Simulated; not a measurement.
System: LiH.

```xyz
8
Lattice="3.9800 0.0000 0.0000 0.0000 3.9800 0.0000 0.0000 0.0000 3.9800" Properties=species:S:1:pos:R:3 pbc="T T T"
Li    0.0000    0.0000    0.0000
Li    1.9900    1.9900    0.0000
Li    1.9900    0.0000    1.9900
Li    0.0000    1.9900    1.9900
H     1.9900    0.0000    0.0000
H     0.0000    1.9900    0.0000
H     0.0000    0.0000    1.9900
H     1.9900    1.9900    1.9900
```

Space group Fm-3m.

These are results of DFT PBEsol, scalar-relativistic, plane waves, PAW, not measurements.

What will maps of the valence pseudo-density and electron localisation function show?

Answer. Li–H (1.99 Å): the density is about 0.13 e/Å³ at the midpoint; the ELF climbs to about 1 towards the hydrogen (an ionic contact to a hydride ion).

Metal or insulator at this level of theory?

Answer. It is gapped, with a Kohn–Sham gap of 2.7 eV at the computed k-points, an upper bound to the gap of this method.

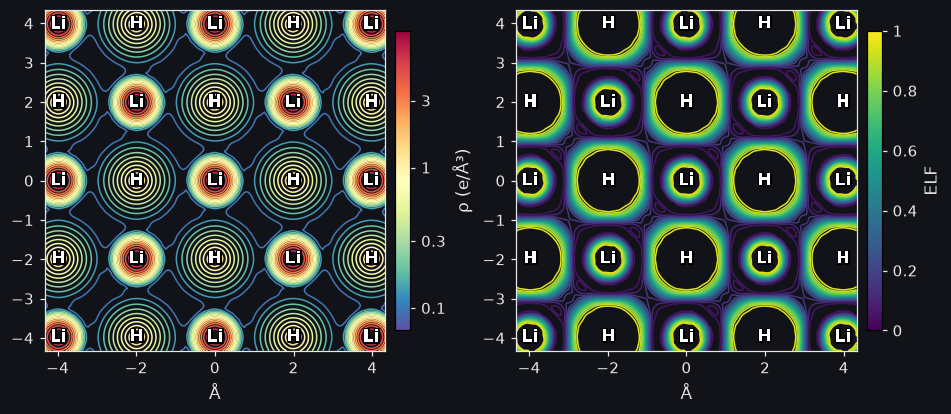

Computed valence pseudo-density and electron localisation function on the (001) plane of the conventional cell, in this order. 

In a PAW calculation such maps are meaningful between the atoms, not at the nuclei.

Cost: the PBEsol cell relaxation behind this (2 atoms in its input) took 2 s on one thread of Arm Neoverse V2, with a peak memory of 0.26 GiB. Launch command: `dft run input.yaml --threads 1 --pin off --max-ram 2560MiB --backend cpu --events-out ev --progress --plain --runs-dir out`. The host was shared with other jobs. The program was a development build.
